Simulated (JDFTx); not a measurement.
**ZrO$_{2}$: wannier calculation**

The run: wannier calculation of ZrO$_{2}$ (Fm-3m, 3 atoms in the cell). Method and program: Kohn-Sham DFT of a periodic cell, PBE, PseudoDojo-SR-PBE-0.5-standard, no spin polarisation (JDFTx 1.7.0 (patched build)).

The structure derives from a Materials Project entry. The run did not end well.

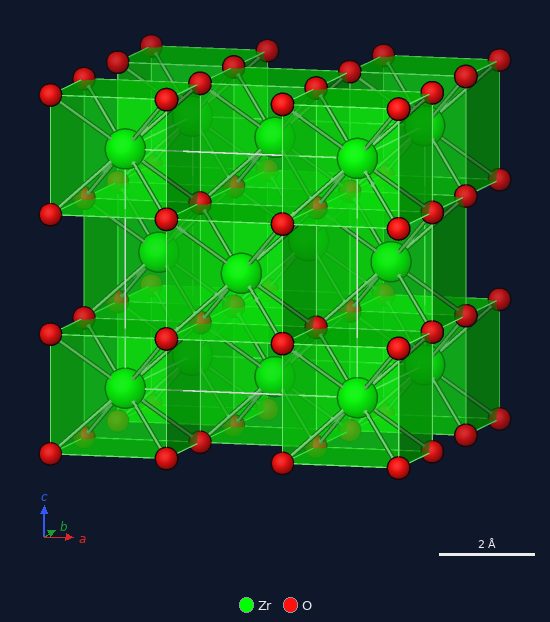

The structure (polyhedral view of the cell 4 times as large as that of the calculation, set on its symmetry axes, seen slightly off an axis; polyhedra are completed across the faces of the cell).

## Input file
```
lattice \
    0.0000000000     4.8094903812     4.8094903812 \
    4.8094903812     0.0000000000     4.8094903812 \
    4.8094903812     4.8094903812     0.0000000000
coords-type Cartesian
ion Zr     0.0000000000     0.0000000000     0.0000000000 1
ion O      7.2142355718     7.2142355718     7.2142355718 1
ion O      2.4047451906     2.4047451906     2.4047451906 1

ion-species pseudo/Zr.upf
ion-species pseudo/O.upf
elec-cutoff 42 336
elec-ex-corr gga-PBE
kpoint-folding 4 4 4
elec-smearing Fermi 0.0018374661
elec-n-bands 18
forces-output-coords Cartesian

wannier-initial-state run.$VAR
wannier-dump-name wannier.$VAR
wannier localizationMeasure FiniteDifference bStart 4 saveWfnsRealSpace no
wannier-minimize nIterations 1000 energyDiffThreshold 1e-6
wannier-center Gaussian 0.7953 0.8123 0.7650 1.2
wannier-center Gaussian 0.3258 0.2983 0.2916 1.2
wannier-center Gaussian 0.6383 0.7918 0.8181 1.2
wannier-center Gaussian 0.1190 0.2730 0.2787 1.2
wannier-center Gaussian 0.7698 0.5745 0.8073 1.2
wannier-center Gaussian 0.2831 0.1109 0.3425 1.2
wannier-center Gaussian 0.8035 0.8092 0.6080 1.2
wannier-center Gaussian 0.2792 0.3297 0.0813 1.2
```

Run on 1 thread of Arm Neoverse V2, 24 GiB of memory available, shared host.

Command:
```bash
wannier -c 1 -i wannier.in -o wannier.out
```

## What the program printed
```
*************** JDFTx 1.7.0 (patched build) ***************

Input parsed successfully to the following command list (including defaults):
[... the input with its defaults ...]

---------- Setting up symmetries ----------

Found 48 point-group symmetries of the bravais lattice
Found 48 space-group symmetries with basis
Applied RMS atom displacement 0 bohrs to make symmetries exact.

---------- Initializing the Grid ----------
R =
[            0      4.80949      4.80949  ]
[      4.80949            0      4.80949  ]
[      4.80949      4.80949            0  ]
unit cell volume = 222.499
G =
[  -0.653207   0.653207   0.653207  ]
[   0.653207  -0.653207   0.653207  ]
[   0.653207   0.653207  -0.653207  ]
Minimum fftbox size, Smin = [  60  60  60  ]
Chosen fftbox size, S = [  60  60  60  ]

---------- Initializing tighter grid for wavefunction operations ----------
R =
[            0      4.80949      4.80949  ]
[      4.80949            0      4.80949  ]
[      4.80949      4.80949            0  ]
unit cell volume = 222.499
G =
[  -0.653207   0.653207   0.653207  ]
[   0.653207  -0.653207   0.653207  ]
[   0.653207   0.653207  -0.653207  ]
Minimum fftbox size, Smin = [  40  40  40  ]
Chosen fftbox size, S = [  40  40  40  ]

---------- Exchange Correlation functional ----------
Initalized PBE GGA exchange.
Initalized PBE GGA correlation.

---------- Setting up pseudopotentials ----------
Width of ionic core gaussian charges (only for fluid interactions / plotting) set to 0

Reading pseudopotential file 'pseudo/Zr.upf':
  'Zr' pseudopotential, 'PBE' functional
  Generated using ONCVPSP code by D. R. Hamann
  12 valence electrons, 4 orbitals, 6 projectors, 1001 radial grid points, with lMax = 2
    4S    l: 0   occupation:  2.0   eigenvalue: -2.003021
    4P    l: 1   occupation:  6.0   eigenvalue: -1.192945
    4D    l: 2   occupation:  2.0   eigenvalue: -0.132262
    5S    l: 0   occupation:  2.0   eigenvalue: -0.163149
  Core radius for overlap checks: 1.48 bohrs.

Reading pseudopotential file 'pseudo/O.upf':
  'O' pseudopotential, 'PBE' functional
  Generated using ONCVPSP code by D. R. Hamann
  6 valence electrons, 2 orbitals, 5 projectors, 936 radial grid points, with lMax = 2
    2S    l: 0   occupation:  2.0   eigenvalue: -0.880572
    2P    l: 1   occupation:  4.0   eigenvalue: -0.331869
  Core radius for overlap checks: 1.39 bohrs.

Initialized 2 species with 3 total atoms.

Folded 1 k-points by 4x4x4 to 64 k-points.

---------- Setting up k-points, bands, fillings ----------
Reduced to 8 k-points under symmetry.
Computing the number of bands and number of electrons
Reading initial fillings from 'run.fillings'.
nElectrons:  24.000000   nBands: 18   nStates: 8

----- Setting up reduced wavefunction bases (one per k-point) -----
average nbasis = 2891.328 , ideal nbasis = 2892.645

---------- Setting up ewald sum ----------
Optimum gaussian width for ewald sums = 2.041649 bohr.
Real space sum over 1331 unit cells with max indices [  5  5  5  ]
Reciprocal space sum over 3375 terms with max indices [  7  7  7  ]

---------- Allocating electronic variables ----------
Reading eigenvalues from 'run.eigenvals'.
Initializing wave functions:  reading from 'run.wfns'

----- Initializing Supercell corresponding to k-point mesh -----
Lattice vector linear combinations in supercell:
[   4   0   0  ]
[   0   4   0  ]
[   0   0   4  ]
Supercell lattice vectors:
[  0  19.238  19.238  ]
[  19.238  0  19.238  ]
[  19.238  19.238  0  ]

---------- Initializing Wannier Function solver ----------

---------- Initializing supercell grid for Wannier functions ----------
Setting up finite difference formula on k-mesh ... found a 8 neighbour formula.
nbasis = 4015 for k = [   0.000   0.000   0.000  ]

Computing initial overlaps ... done.
WannierMinimize: Iter:   0  Omega:  1.523794569987468e+02  |grad|_K:  1.272e+02
WannierMinimize: Iter:   1  Omega:  1.433414159747611e+02  |grad|_K:  1.918e+01  alpha:  1.000e+00  linmin:  2.612e-01
WannierMinimize: Iter:   2  Omega:  1.136503139661606e+02  |grad|_K:  7.969e+00  alpha:  2.723e-01  linmin: -1.677e-03
WannierMinimize: Iter:   3  Omega:  1.029803661119208e+02  |grad|_K:  6.086e+00  alpha:  1.000e+00  linmin: -7.642e-01
WannierMinimize: Iter:   4  Omega:  9.803320548859534e+01  |grad|_K:  1.026e+01  alpha:  1.000e+00  linmin:  4.144e-01
WannierMinimize: Iter:   5  Omega:  8.018486275628382e+01  |grad|_K:  5.495e+00  alpha:  1.000e+00  linmin: -5.663e-01
WannierMinimize: Iter:   6  Omega:  7.035139168965540e+01  |grad|_K:  3.553e+00  alpha:  1.000e+00  linmin: -2.128e-01
WannierMinimize: Iter:   7  Omega:  6.510622791699727e+01  |grad|_K:  3.850e+00  alpha:  1.000e+00  linmin: -1.790e-01
WannierMinimize: Iter:   8  Omega:  6.000885130227165e+01  |grad|_K:  4.805e+00  alpha:  1.000e+00  linmin:  6.460e-02
WannierMinimize: Iter:   9  Omega:  5.568811911894243e+01  |grad|_K:  4.507e+00  alpha:  1.000e+00  linmin: -8.952e-02
[... 37 further cycles ...]
WannierMinimize: Iter:  47  Omega:  3.165254423328580e+01  |grad|_K:  5.892e+00  alpha:  2.402e-02  linmin: -1.191e-01
WannierMinimize: Iter:  48  Omega:  3.165216022284339e+01  |grad|_K:  5.649e+00  alpha:  2.587e-02  linmin: -1.225e-01
WannierMinimize: Iter:  49  Omega:  3.165175761695090e+01  |grad|_K:  4.815e+00  alpha:  2.638e-02  linmin: -1.380e-01
WannierMinimize: Iter:  50  Omega:  3.165125657957356e+01  |grad|_K:  5.312e+00  alpha:  2.998e-02  linmin: -1.242e-01
WannierMinimize: Iter:  51  Omega:  3.165075988201717e+01  |grad|_K:  5.746e+00  alpha:  2.947e-02  linmin: -1.066e-01
WannierMinimize: Iter:  52  Omega:  3.165019198628504e+01  |grad|_K:  4.605e+00  alpha:  3.204e-02  linmin: -1.353e-01
WannierMinimize: Iter:  53  Omega:  3.164980609118799e+01  |grad|_K:  7.361e+00  alpha:  2.609e-02  linmin: -8.068e-02
WannierMinimize: Iter:  54  Omega:  3.164934396790894e+01  |grad|_K:  8.400e+00  alpha:  2.894e-02  linmin: -6.869e-02
WannierMinimize: Iter:  55  Omega:  3.164886540155462e+01  |grad|_K:  3.006e+01  alpha:  2.930e-02  linmin: -1.764e-02
WannierMinimize: Iter:  56  Omega:  3.164886540155467e+01  |grad|_K:  3.006e+01  alpha:  3.009e-02
WannierMinimize: Ended unconverged: the gradient foretells a decrease by 4.5e+02. (Stopping)

Optimum spread:
	Omega:  3.164886540155461e+01
	OmegaI: 2.218935619034818e+01

Centers in cartesian coords:
	[ 2.34198 2.34469 1.65731 ] spread: 3.34246 bohr^2
	[ 2.71526 2.74001 2.94942 ] spread: 2.91177 bohr^2
	[ 2.06292 2.46336 2.49858 ] spread: 4.89808 bohr^2
	[ -2.02804 1.93498 1.95299 ] spread: 3.1719 bohr^2
	[ 2.48365 2.05878 2.51744 ] spread: 4.88362 bohr^2
	[ 1.95494 -2.03669 1.99802 ] spread: 3.30222 bohr^2
	[ 2.68698 2.72291 -1.70993 ] spread: 4.50928 bohr^2
	[ 2.168 2.17299 -2.21967 ] spread: 4.62955 bohr^2
Dumping 'wannier.mlwfH' ... done. Relative discarded imaginary part: 1.899441e-03
Done!
```

## Outcome

```csv
quantity,value
outcome,not converged
space group (tolerance 0.01 Å),Fm-3m (225)
wall time,1.1 s
peak memory,0.05 GiB
```

## What went wrong

The run did not converge. Its last values are not results. Further notes kept with the run: WannierMinimize: none of the convergence criteria satisfied. Points of doubt noted for this run: coarse mesh; may be a local minimum.
